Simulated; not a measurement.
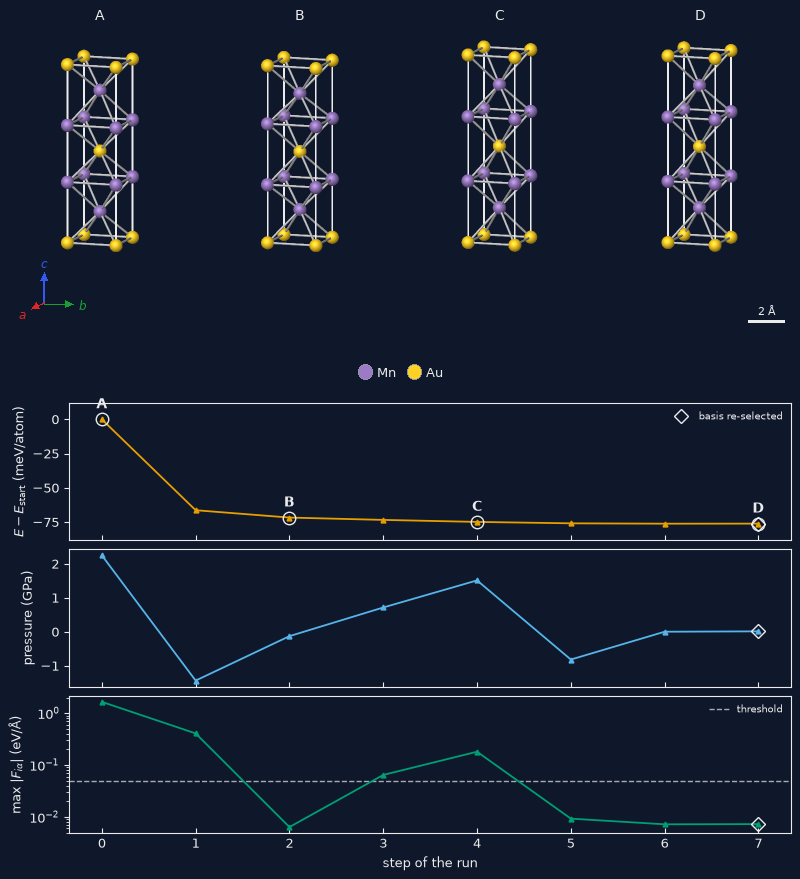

Frames of a relaxation of solid Mn$_{2}$Au (a generated structure, set up in I4/mmm) (coarse preliminary run), marked on the history of the run. A ball-and-stick model of the conventional cell (2 times the calculation's cell), seen slightly off an axis. Lengths and directions refer to the drawn axes.

Case: Zr → Mn on all its sites, cell and atoms relaxed.

Theory: DFT PBEsol, scalar-relativistic, plane waves, PAW.

The input:
```yaml
crystal:
  lattice:
    - [-1.462895595, 1.462895595, 5.1659710907]
    - [1.462895595, -1.462895595, 5.1659710907]
    - [1.462895595, 1.462895595, -5.1659710907]
  atoms:
    - { symbol: Mn, position: [0.3401862347, 0.3401862347, 0.0], spin: 3.69 }
    - { symbol: Mn, position: [0.6598137653, 0.6598137653, 0.0], spin: 3.69 }
    - { symbol: Au, position: [0.0, 0.0, 0.0], spin: 0.19 }
basis:
  ecutwfc: 420
kpoints:
  mp_grid: { grid: [10, 10, 10] }
hamiltonian:
  xc: pbesol
scf:
  occupations: { method: gaussian, width: 0.1 }
output:
  forces: true
  stress: true
  eigenvalues: true
  populations: true
magnetization:
  spin_polarized: true
relax:
  adjacent_minimum: "off"
  f_tol: 0.05
  max_steps: 60
  cell: { stress_tol: 0.5 }
```

Command:
```bash
dft run input.yaml --threads 1 --pin off --max-ram 2560MiB --backend cpu --events-out ev --progress --plain --runs-dir out
```

### What happens along the run?

The energy falls by 76.1 meV per atom in 6 accepted moves (7 points after the start). Largest force component: 1.6 eV/Å at the start, 0.0073 eV/Å at the end. Pressure: 2.25 GPa at the start and 0.02 GPa at the end. The SCF was repeated once at an unchanged geometry on a basis and grid sized afresh for the cell, which shifted the energy by less than 0.05 meV per atom at most. The largest moves relative to the cell, 0.13 Å, are those of Mn1 and Mn2. Mn1 goes along −c. Au stays in place. Cell: a = b 2.926 → 2.837 Å (−3.0 %), c 10.332 → 10.825 Å (+4.8 %). Volume −1.5 %. Near-neighbour distances that change, for instance: Mn1–Mn2 2.784 → 2.620 Å, Mn1–Au3 2.647 → 2.739 Å, Mn1–Mn1 2.926 → 2.837 Å, Au3–Au3 2.926 → 2.837 Å. The space group stays I4/mmm (No. 139). The run may lie on a higher electronic state than the lowest, so the end point isn't shown to be the ground-state structure. Cost: 110 s on 1 thread of Intel(R) Xeon(R) Platinum 8488C (Sapphire Rapids), on a shared host, peak memory 0.58 GiB. From step 0 to 2: Mn atoms move most (0.13 Å), volume −1.5 %, energy −71.7 meV per atom. From step 2 to 4: volume −1.0 %, energy −3.2 meV per atom. From step 4 to 7: volume +1.0 %, energy −1.3 meV per atom.

| step | E − E(0), meV/atom | largest force component, eV/Å | pressure, GPa | volume, Å³/atom | note |
| --- | --- | --- | --- | --- | --- |
| 0 | 0.00 | 1.6486 | 2.25 | 14.741 |  |
| 1 | -66.28 | 0.4068 | -1.43 | 14.609 |  |
| 2 | -71.65 | 0.0064 | -0.13 | 14.525 |  |
| 3 | -73.35 | 0.0645 | 0.72 | 14.454 |  |
| 4 | -74.82 | 0.1806 | 1.51 | 14.383 |  |
| 5 | -75.85 | 0.0093 | -0.81 | 14.610 |  |
| 6 | -76.11 | 0.0072 | 0.00 | 14.522 |  |
| 7 | -76.07 | 0.0073 | 0.02 | 14.522 | same geometry, new basis |
